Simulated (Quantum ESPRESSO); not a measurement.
System: HfO₂ (space group P4_2/nmc).

Method: plane-wave DFT, no spin polarisation; energies at scaled volumes of the given cell, shape and fractions fixed, counted from the fit's minimum, third-order Birch-Murnaghan fit (Quantum ESPRESSO 7.5). All runs: no spin polarisation.

- k mesh: 8×8×5
- occupations: Fermi–Dirac
- smearing width: 0.05 eV

Settings that differ: PBEsol: density cutoff 4900 eV, wave cutoff 612 eV, potentials GBRV-1.5-PBEsol; PBE: density cutoff 5990 eV, wave cutoff 816 eV, potentials SSSP-1.3-efficiency-PBE; LDA: density cutoff 4900 eV, wave cutoff 612 eV, potentials GBRV-1.5-LDA.

What does the calculation give for the pressure against volume, with one curve for each functional? The cases: PBEsol; PBE; LDA.

The fitted equilibrium volumes, smallest first, are LDA 10.669, PBEsol 10.924, PBE 11.271 Å³/atom. The fitted bulk moduli, smallest first, are PBE 239.2, PBEsol 260.5, LDA 278.0 GPa. For PBEsol, the pressure falls from 18.45 GPa at volume 10.26 Å³/atom to −13.44 GPa at 11.57 Å³/atom, and changes sign near 10.91 Å³/atom. For PBE, the pressure falls from 26.99 GPa at volume 10.26 Å³/atom to −6.26 GPa at 11.57 Å³/atom, and changes sign near 11.25 Å³/atom. For LDA, the pressure falls from 11.47 GPa at volume 10.26 Å³/atom to −19.26 GPa at 11.57 Å³/atom, and changes sign near 10.66 Å³/atom.

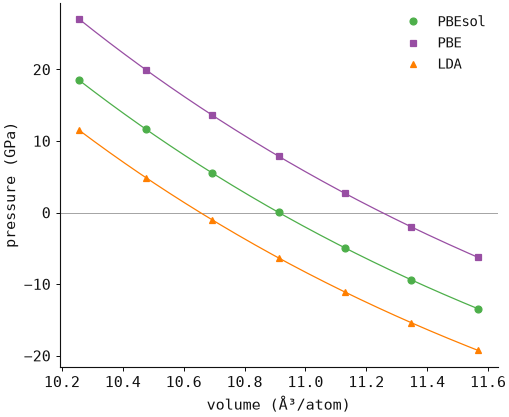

Limits of the calculation: the atomic fractions, and in a volume scan the shape, are frozen while scaling, which makes layered, chain and framework solids too stiff.

Wall times with 6 atoms in the input: LDA single point (7 runs), 21 to 24 s each; PBEsol single point (7 runs), 20 to 24 s each; PBE single point (7 runs), 27 to 30 s each; PBEsol equation of state, 2.5 min; LDA equation of state, 2.6 min; PBE equation of state, 3.3 min. They ran on 2 MPI ranks of Intel Xeon 6975P-C (Granite Rapids). Launch command: `OMP_NUM_THREADS=1 mpirun -n 2 pw.x -nk 2 -in pw.in > pw.out`. This isn't a like-for-like benchmark. The hosts were shared, so the times are rough.
